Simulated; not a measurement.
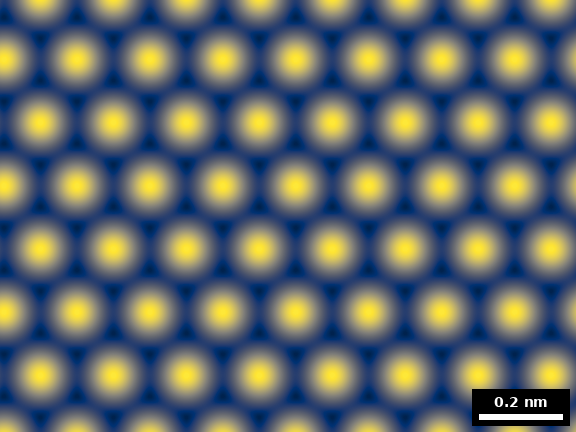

An image along [111] of one of the structures below (computed or model cells, partly hypothetical, each in its standard cell). Simulation: incoherent imaging, intensity Z^1.7 per atom, probe width 0.90 Å, thin sample. The display is stretched by a gamma of 0.65; percentages refer to the linear signal.

A. Cu2O
Space group Pn-3m:1 (No. 224). a = 4.258 Å, b = 4.258 Å, c = 4.258 Å, α = 90.00°, β = 90.00°, γ = 90.00°
```tsv
atom	site	symmetry	x	y	z
O	2a	-43m	0.5000	0.5000	0.5000
Cu	4c	.-3m	0.7500	0.7500	0.7500
```

B. TiO2
Space group I4_1/amd:1 (No. 141). a = 3.771 Å, b = 3.771 Å, c = 9.430 Å, α = 90.00°, β = 90.00°, γ = 90.00°
```
atom  site  symmetry       x       y       z
   O    8e      2mm.  0.0000  0.0000  0.2906
  Ti    4b      -4m2  0.5000  0.5000  0.0000
```

C. CuO
Space group C2/c (No. 15). a = 4.680 Å, b = 3.477 Å, c = 5.119 Å, α = 90.00°, β = 98.64°, γ = 90.00°
| atom | site | symmetry | x | y | z |
| --- | --- | --- | --- | --- | --- |
| Cu | 4c | -1 | 0.7500 | 0.7500 | 0.0000 |
| O | 4e | 2 | 0.5000 | 0.9621 | 0.2500 |

D. MgO
Space group Fm-3m (No. 225). a = 4.343 Å, b = 4.343 Å, c = 4.343 Å, α = 90.00°, β = 90.00°, γ = 90.00°
```
atom  site  symmetry       x       y       z
  Mg    4a      m-3m  0.0000  0.0000  0.0000
   O    4b      m-3m  0.5000  0.0000  0.0000
```

Question: Which structure was imaged?

Answer: D, MgO. Along [111] the projected cells are A 3.48 × 3.48 Å, 120°; B 3.54 × 3.54 Å, 98°; C 2.03 × 2.88 Å, 105°; D 1.77 × 1.77 Å, 120°. The image repeats as D does.

Structure D: a calculation's starting geometry.

Cost: 4 timed runs behind this (inputs of 2 to 12 atoms) took 0.36 to 24 s of wall time each, on 2 to 4 threads of various AMD EPYC and Arm Neoverse processors. Launch command of the longest: `dft run input.yaml --threads 2 --pin off --max-ram 5120MiB --backend cpu --events-out ev --progress --plain --runs-dir out`. The hosts were shared, and the program was a development build.
